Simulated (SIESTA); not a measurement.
## A series of single points on MoSe$_{2}$

System: MoSe$_{2}$ (P6₃/mmc, 6 atoms in the cell).
Method: Kohn-Sham DFT of a periodic cell, LDA, PseudoDojo 0.4 standard, converted to PSML, no spin polarisation (SIESTA 5.4.2).

The 7 runs differ only in the geometry, by an even scaling of the cell at fixed fractional positions. The structure derives from an entry of the Crystallography Open Database.

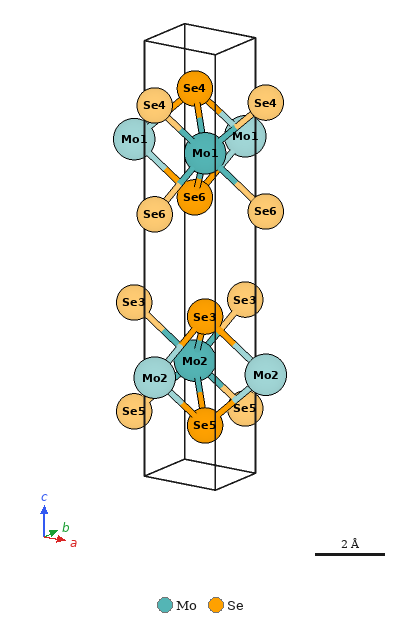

Figure 1. The structure of run 4 (ball-and-stick view of the cell of the calculation, seen slightly off an axis; neighbours outside the cell are drawn fainter; atoms are numbered from 1 in the order of the input). An atom can appear more than once, as a periodic image.

**Input of run 4**
```
SystemName                      MoSe2
SystemLabel                     MoSe2
NumberOfSpecies                 2
NumberOfAtoms                   6
%block ChemicalSpeciesLabel
  1  42 Mo
  2  34 Se
%endblock ChemicalSpeciesLabel

LatticeConstant                 1.0 Ang
%block LatticeVectors
     3.2880000000     0.0000000000     0.0000000000
    -1.6440000000     2.8474915276     0.0000000000
     0.0000000000     0.0000000000    12.9000000000
%endblock LatticeVectors
AtomicCoordinatesFormat         Fractional
%block AtomicCoordinatesAndAtomicSpecies
     0.6666666667     0.3333333333     0.7500000000  1  Mo
     0.3333333333     0.6666666667     0.2500000000  1  Mo
     0.6666666667     0.3333333333     0.3750000000  2  Se
     0.3333333333     0.6666666667     0.8750000000  2  Se
     0.6666666667     0.3333333333     0.1250000000  2  Se
     0.3333333333     0.6666666667     0.6250000000  2  Se
%endblock AtomicCoordinatesAndAtomicSpecies

%block kgrid.MonkhorstPack
    7   0   0  0.0
    0   7   0  0.0
    0   0   2  0.0
%endblock kgrid.MonkhorstPack
XC.Functional                   LDA
XC.Authors                      PW92
PAO.BasisSize                   DZP
PAO.EnergyShift                 0.003 Ry
Mesh.Cutoff                     800 Ry
OccupationFunction              FD
ElectronicTemperature           0.05 eV
MaxSCFIterations                120
SCF.MustConverge                false
SCF.Mixer.Method                Pulay
SCF.Mixer.Weight                0.25
SCF.Mixer.History               8
SCF.DM.Tolerance                5.0e-05
SCF.H.Tolerance                 1.0e-03 eV
WriteForces                     true
Charge.Mulliken                 end
%block PAO.Basis
  Mo 5
  n=4 0 2
    3.234 0.000
  n=5 0 2
    8.826 0.000
  n=4 1 2
    3.729 0.000
  n=5 1 1
    8.826
  n=4 2 2
    6.749 0.000
  Se 4
  n=4 0 2
    5.129 0.000
  n=4 1 2
    6.695 0.000
  n=3 2 2
    2.657 0.000
  n=4 2 1
    6.695
%endblock PAO.Basis
```

Command:
```bash
siesta MoSe2.fdf > MoSe2.out 2>&1
```

Run 2 differs from it as follows:
```diff
-     3.2880000000     0.0000000000     0.0000000000
-    -1.6440000000     2.8474915276     0.0000000000
-     0.0000000000     0.0000000000    12.9000000000
+     3.2435621202     0.0000000000     0.0000000000
+    -1.6217810601     2.8090071948     0.0000000000
+     0.0000000000     0.0000000000    12.7256543035
```

**Results, with one run withheld**

| run | volume per atom (Å³) | free energy per atom, from the lowest run given (meV) | pressure (GPa) | gap on the mesh (eV) |
| --- | --- | --- | --- | --- |
| 1 | 18.922 | 102.44 | 17.24 | 1.00 |
| 2 | 19.324 | ? | ? | ? |
| 3 | 19.727 | 35.91 | 9.50 | 0.99 |
| 4 | 20.129 | 16.31 | 6.17 | 0.99 |
| 5 | 20.532 | 4.60 | 3.20 | 0.99 |
| 6 | 20.935 | 0.00 | 0.53 | 0.98 |
| 7 | 21.337 | 1.81 | −1.90 | 0.97 |

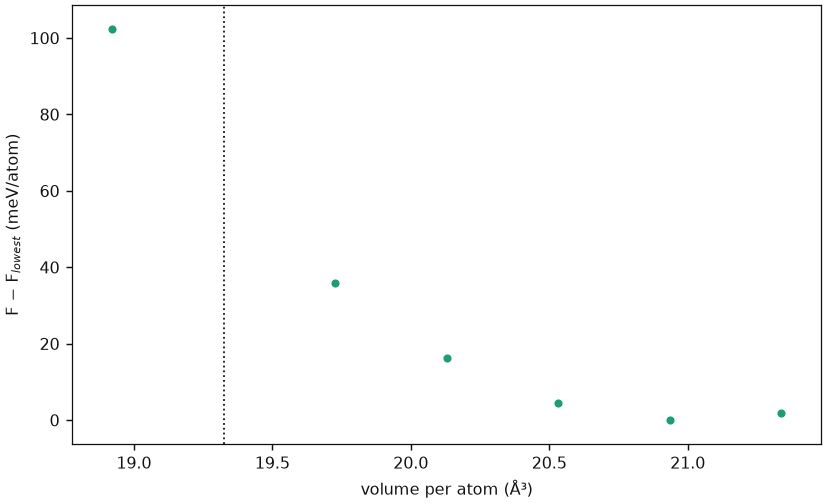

Figure 2. Free energy per atom of the runs given; the dotted line marks run 2.

What should run 2 give?

A cubic polynomial in V^(−2/3) (the Birch–Murnaghan form), fitted to the 6 runs given, misses them by at most 0.01 meV per atom. With x = V^(−2/3) − 0.13466 Å⁻², it reads F = 12.441 + 7527.9 x + 1.1335e+06 x² + 1.9066e+06 x³ (meV per atom). At run 2 it gives 64.33 meV per atom, and the run itself gives 64.29. The slope of the fit gives a pressure −dF/dV of 13.18 GPa there, and the run prints 13.17 GPa. The fit has its minimum at 21.016 Å³ per atom, where V d²F/dV² gives 130 GPa. Cell shape and fractional positions are held, so this is the stiffness under even scaling; the relaxed bulk modulus wasn't computed and can be far lower in a crystal of layers, chains or molecules like this one.

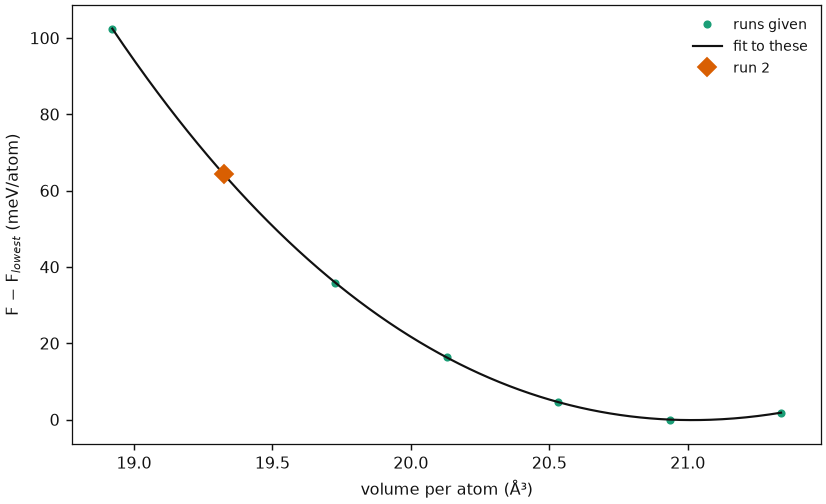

Figure 3. The fit and the withheld run.

**Some lines of the output (run 2)**
```
[...]
outcell: Cell volume (Ang**3)        :    115.9458
stepf: Fermi-Dirac step function
siesta: Etot    =    -17009.009153
siesta: FreeEng =    -17009.009160
        iscf     Eharris(eV)        E_KS(eV)     FreeEng(eV)     dDmax    Ef(eV) dHmax(eV)
siesta: E_KS(eV) =           -17020.0974
siesta: E_KS - E_eggbox =    -17020.0974
siesta: Etot    =    -17020.097449
siesta: FreeEng =    -17020.097454
siesta:         Fermi =      -4.369498
siesta: Cell volume =        115.945846 Ang**3
    Orbital volume contribution        =           5.990222 eV
```

Notes: Points of doubt noted for this run: mulliken charges of long orbitals. With a small basis of atomic orbitals these values can differ much from converged plane-wave results.

Timing: 7 timed runs behind this (LDA single point; inputs of 6 atoms) took 1.7 to 2 min of wall time each (median 1.8 min), on one thread of Arm Neoverse V2. The hosts were shared, so the times are rough.
